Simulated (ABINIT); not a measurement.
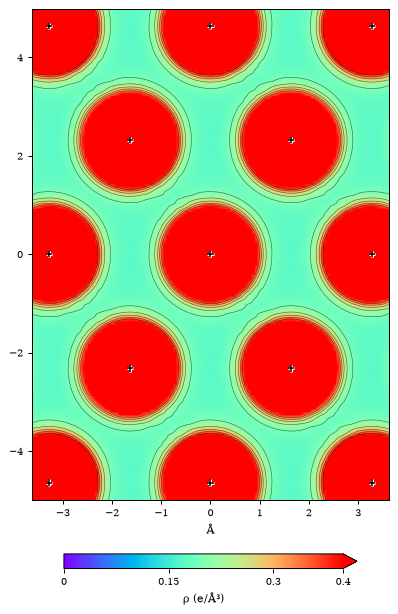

The valence pseudo-density on a plane through atoms (crosses mark nuclei in the plane).

These are results of Kohn-Sham DFT of a periodic cell, PBEsol, PseudoDojo NC SR PBEsol v0.4.1 standard (ABINIT), not measurements.

Candidates:
A. AlPt, a = 3.09 Å, b = 3.09 Å, c = 3.09 Å, α = 90.00°, β = 90.00°, γ = 90.00°. Space group Pm-3m; a cell that goes back to a database of computed crystals (as listed there, or changed since), not necessarily the ambient phase; computed pressure about −6 GPa in this cell.
B. Ti, a = 3.28 Å, b = 3.28 Å, c = 3.28 Å, α = 90.00°, β = 90.00°, γ = 90.00°. Space group Im-3m; computed pressure about −7 GPa in this cell.

Q: Which candidate gave the map?

A: Candidate B: Ti on the (11̄0) plane of the conventional cell, which holds Ti. Ti–Ti (2.84 Å): the density is about 0.19 e/Å³ at the midpoint.

Wall times: PBEsol single point, 18 s on one thread of Intel Xeon Platinum 8488C (Sapphire Rapids); PBEsol band structure (2 atoms), 83 s on one thread of AMD EPYC 7R43 (Zen 3). Each time covers all that its run computed. The hosts were shared with other jobs.
